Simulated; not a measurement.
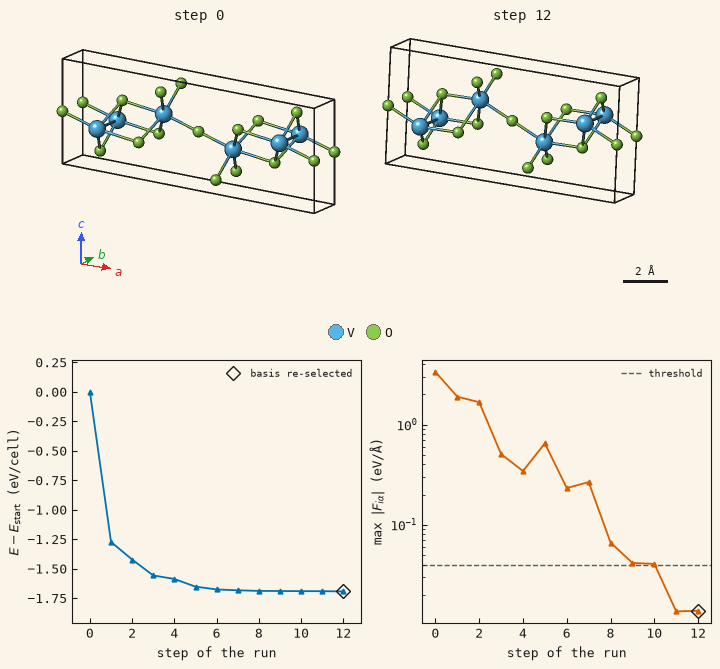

First and last geometry of a relaxation of a crystal of V₂O₅ (built on the database_12 type) (coarse preliminary run), with the history of the run. A ball-and-stick model of the conventional cell (2 times the calculation's cell), seen slightly off an axis. Lengths and directions refer to the drawn axes.

Case: structure reported for this formula (C2/m, No. 12).

Theory: DFT r2SCAN, scalar-relativistic, plane waves, PAW. (plane-wave cutoff 500 eV; k-point mesh 6 × 6 × 4; occupations gaussian; smearing width 0.1 eV; no spin polarisation; cell and atoms relaxed; force threshold 0.04 eV/Å; at most 70 steps)

> Read the history and describe the run.

It converged. Over 11 accepted moves (12 points after the start) the energy falls by 1.692 eV per cell of the calculation. Largest force component: 3.3 eV/Å at the start, 0.014 eV/Å at the end. The pressure goes from −24.70 to 0.19 GPa. The SCF was repeated once at an unchanged geometry on a basis and grid sized afresh for the cell, which shifted the energy by 2.1 meV per cell of the calculation at most. The largest moves relative to the cell, 0.23 Å, are those of O atoms. By element the largest moves are O 0.23 Å, V 0.18 Å. The drawn cell changes as follows: a 12.170 → 11.032 Å (−9.4 %), b 2.990 → 2.871 Å (−4.0 %), c 4.830 → 5.372 Å (+11.2 %), β 98.3° → 94.2°; the volume changes by −2.4 %. Among the contacts that change: O–V 2.055 → 1.828 Å, O–V 1.962 → 1.781 Å, V–V 2.990 → 2.871 Å, V–V 3.148 → 3.032 Å. Bond angles that change, for instance: V–O–V 99.3° → 107.4°, V–O–V 96.0° → 88.9°. The space group stays C2/m (No. 12). Cost: 4.7 min on 1 thread of Arm Neoverse V2, with other jobs on the host, peak memory 0.62 GiB.

Limits of the set-up: without a dispersion correction the spacing of layers or molecules that only dispersion holds together is unreliable.
